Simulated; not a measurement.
Consider ZrO2 (slab).

Input

```
crystal:
  lattice:
    - [3.5987746934, 0.0, 0.0]
    - [-1.7993873467, 3.116630307, 0.0]
    - [0.0, 0.0, 26.0189521227]
  atoms:
    - { symbol: O, position: [0.6666666667, 0.3333333333, 0.288251424] }
    - { symbol: O, position: [0.0, 0.0, 0.3447177109] }
    - { symbol: Zr, position: [0.6666666667, 0.3333333333, 0.3729508544] }
    - { symbol: O, position: [0.3333333333, 0.6666666667, 0.4011839979] }
    - { symbol: O, position: [0.6666666667, 0.3333333333, 0.4576502848] }
    - { symbol: Zr, position: [0.3333333333, 0.6666666667, 0.4858834283] }
    - { symbol: O, position: [0.0, 0.0, 0.5141165717] }
    - { symbol: O, position: [0.3333333333, 0.6666666667, 0.5705828587] }
    - { symbol: Zr, position: [0.0, 0.0, 0.5988160021] }
    - { symbol: O, position: [0.6666666667, 0.3333333333, 0.6270491456] }
    - { symbol: O, position: [0.0, 0.0, 0.6835154325] }
    - { symbol: Zr, position: [0.6666666667, 0.3333333333, 0.711748576] }
basis:
  ecutwfc: 500
kpoints:
  mp_grid: { grid: [9, 9, 1] }
hamiltonian:
  xc: r2scan
scf:
  occupations: { method: gaussian, width: 0.05 }
output:
  forces: true
  eigenvalues: true
  write_density: true
  write_potential: true
  elf: true
  volumetric_format: npy
relax:
  adjacent_minimum: "off"
  f_tol: 0.02
  max_steps: 60
efield:
  axis: 3
  dipole_correction: true
  ramp_width: 0.04
```

Run with:

```sh
dft run input.yaml --threads 1 --pin off --max-ram 2560MiB --backend cpu --events-out ev --progress --plain --runs-dir out
```

The fields are those of the relaxed geometry.

Computed with DFT r2SCAN, scalar-relativistic, plane waves, PAW.

> What will maps of the valence pseudo-density and electron localisation function show?

Zr–O (1.91 Å): the density is about 1.1 e/Å³ at the midpoint; the ELF peaks at about 0.80 in the valence shell of O, 0.5 Å from its nucleus, and drops to about 0.35 between the two atoms.

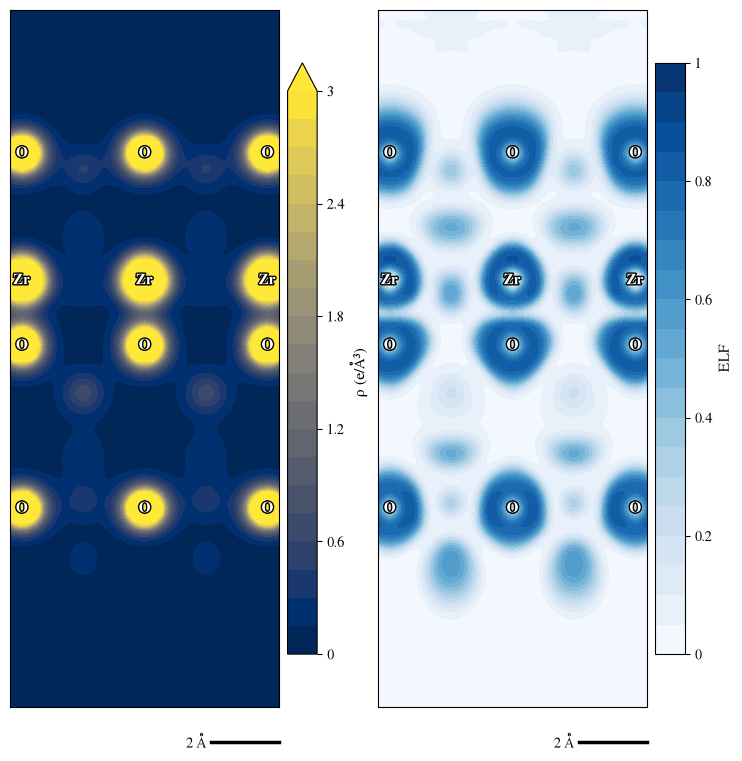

Computed valence pseudo-density and electron localisation function on the (100) plane of the calculation cell, a cut from vacuum to vacuum, in this order. 

Run time: a run of the r2SCAN relaxation behind this (12 atoms in its input) needed 16 min on one thread of Arm Neoverse V2, with a peak memory of 1.1 GiB. The host was shared, so the time is rough. The program was a development build.
